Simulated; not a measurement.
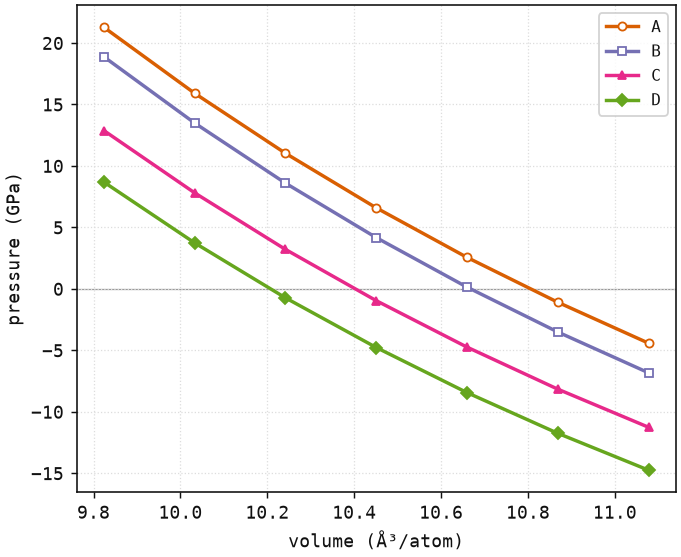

The figure shows the pressure against volume, with one curve for each functional, for AlN (space group P6_3mc). The labels are replaced by letters. In alphabetical order the cases are: BLYP; PBE; PBE + D4; SVWN5.

Computed with an electronic-structure code: plane-wave DFT, no spin polarisation; energies at scaled volumes of the given cell, shape and fractions fixed, counted from the fit's minimum, third-order Birch-Murnaghan fit. All runs: no spin polarisation.

k mesh 10×10×6; occupations Fermi–Dirac; smearing width 0.05 eV.

Which letter stands for which functional?

Answer. A: BLYP; B: PBE; C: PBE + D4; D: SVWN5.

Caveats: the functional was run on potentials made for another functional (BLYP); the atomic fractions, and in a volume scan the shape, are frozen while scaling, which makes layered, chain and framework solids too stiff.

Timing: 32 timed runs behind this (inputs of 4 atoms) needed 1 to 40 s of wall time each (median 1.3 s), on 2 threads of Arm Neoverse V2. The hosts were shared, so the times are rough. The program was a development build.
